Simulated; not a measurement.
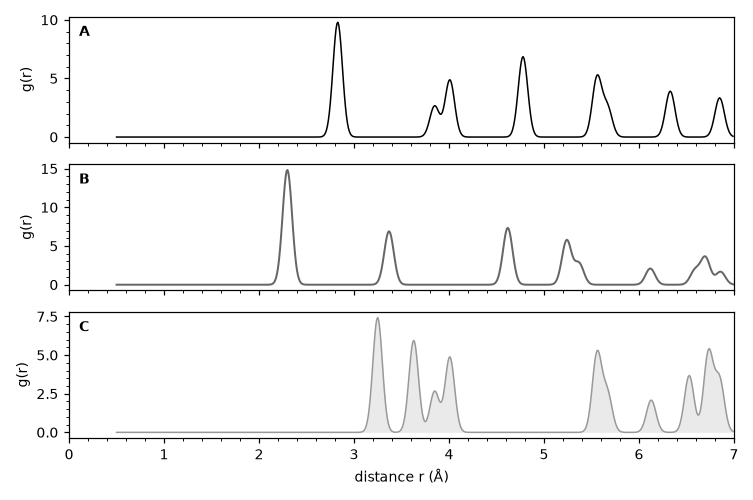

Element-resolved g(r), computed from the atomic positions of PbO, each distance broadened by a Gaussian of σ = 0.05 Å. Basis of the simulation: the geometry relaxed at a target pressure of 15 GPa with the program, DFT PBE+D3(BJ), scalar-relativistic, plane waves, PAW.

```xyz
4
Lattice="4.0063 0.0000 0.0000 0.0000 4.0063 0.0000 0.0000 0.0000 3.8492" Properties=species:S:1:pos:R:3 pbc="T T T"
Pb    0.0000    2.0031    1.1332
Pb    2.0031    0.0000    2.7160
O     0.0000    0.0000    0.0000
O     2.0031    2.0031    0.0000
```

Q: Which pair of elements belongs to which panel?

A: panel A is O–O (first distance 2.83 Å); panel B is Pb–O (first distance 2.30 Å); panel C is Pb–Pb (first distance 3.25 Å).

Q: Tabulate the first and second shells, merging distances less than 0.12 Å apart and averaging over sites.

A:
```json
{"pair": "O–O", "first shell (Å)": "2.83", "neighbours in it": "4 O per O", "second shell (Å)": "3.85", "neighbours in the second": "2"}
{"pair": "Pb–O", "first shell (Å)": "2.30", "neighbours in it": "4 O per Pb", "second shell (Å)": "3.37", "neighbours in the second": "4"}
{"pair": "Pb–Pb", "first shell (Å)": "3.25", "neighbours in it": "4 Pb per Pb", "second shell (Å)": "3.63", "neighbours in the second": "4"}
```

The run behind this (4 atoms in its input) took 72 s of wall time on one thread of Intel Xeon Platinum 8275CL (Skylake/Cascade Lake), with a peak memory of 0.43 GiB. Launch command: `dft run input.yaml --threads 1 --pin off --max-ram 2560MiB --backend cpu --events-out ev --progress --plain --runs-dir out`. The host was shared, so the time is rough. The program was a development build.
